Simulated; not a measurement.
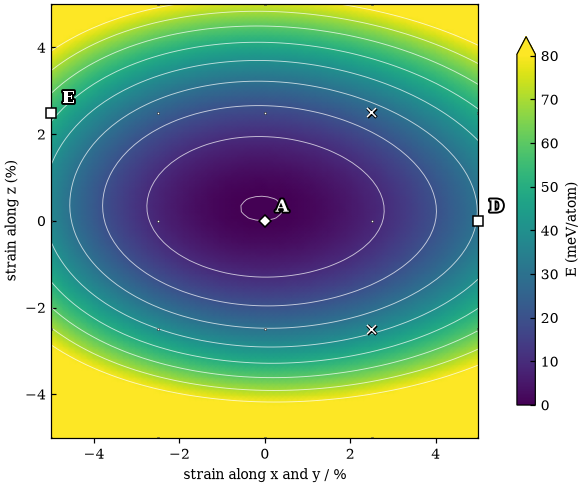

MgCN2 (R-3m, No. 166; 4 atoms in the cell). The cell is strained homogeneously, by one strain along x and y and another along z, with fractional coordinates fixed (x along [1 0 0], z along [0 0 1] of the conventional cell). First axis: strain along x and y. Second axis: strain along z. The grid has 5 × 5 points. At 2 points there is no value. Energies are in meV/atom, from the lowest grid point. The reference cell is the one listed in the database, not relaxed at this level. Theory: DFT PBEsol, scalar-relativistic, plane waves, PAW. Settings: cutoff 420 eV, k-mesh 9×9×9, gaussian smearing 0.05 eV, no spin polarisation.

In the figure: a smooth colour map with a few white contour lines, crosses at grid points without a value, dots at the grid points, one colour for all values above the top of the scale, lettered points. Between grid points the surface is interpolated.

Question: Is D the lowest point of the computed grid?

Answer: No. D lies 30 meV/atom above the lowest grid point, which is at strain along x and y = 0.0 %, strain along z = 0.0 %.

Question: Rank the lettered points by energy, lowest first.

Answer: A (0 meV/atom), D (30 meV/atom), E (53 meV/atom).
